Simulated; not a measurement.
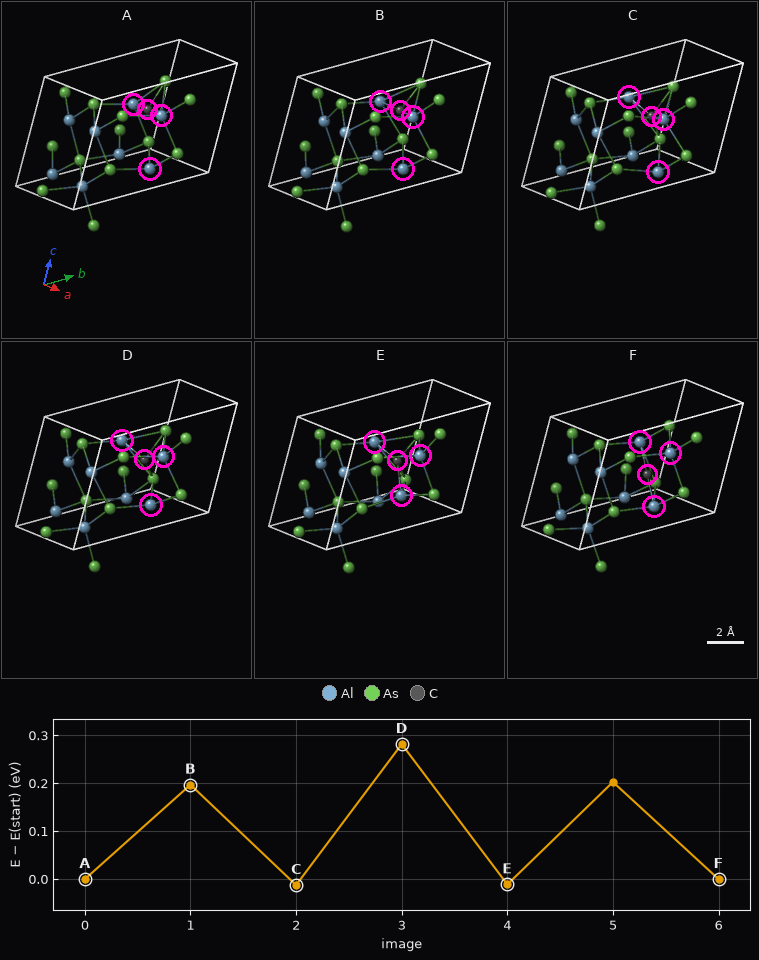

A search for the minimum-energy path of a defect cell of composition Al₈As₈C (17 atoms in the cell) by the nudged elastic band. Images are numbered from 0 (start) to 6 (end). Frames A to F are images 0, 1, 2, 3, 4, 6. Style: ball-and-stick. Shown: the reduced simulation cell (origin moved), slightly off an axis. The atoms that move most are ringed. Lengths and directions refer to the drawn axes. Bonds to atoms that aren't drawn are left out.

Computed with DFT PBEsol, scalar-relativistic, plane waves, PAW. Set-up: plane-wave cutoff 420 eV; k-point mesh 2 × 2 × 2; Gaussian smearing 0.02 eV; 5 movable images; climbing image.

Describe the mechanism and the energy profile.

The path has more than one stage, and so few images may leave a stage unresolved. The C atom travels furthest, 1.82 Å from end to end, along −c, on a path that bends up to 0.32 Å away from the straight line. At the highest image its nearest neighbour (Al) is 1.92 Å away, against 1.90 Å at the start, and the surrounding atoms stand up to 0.69 Å off the mean of their end positions. Breaking: As–C (1.90 → 3.17 Å). Forming: As–C (3.17 → 1.90 Å). Relative to the start the highest point is image 3 at +0.282 eV and the end lies at 0.000 eV, but the profile dips to −0.012 eV at image 2 on the way, so the process runs in steps. The band converged in 18 iterations. The largest component of the band force went from 6.1 to 0.031 eV/Å. The climbing image converged on the top of the path. Its curvatures weren't checked.

Limits of the set-up: the periodic images lie only 8.0 Å apart, so the values are limited by the cell's size.

The run took 2.2 min on 4 threads of AMD EPYC 9R45 96-Core Processor (Zen 5) (shared host), peak memory 2.1 GiB.
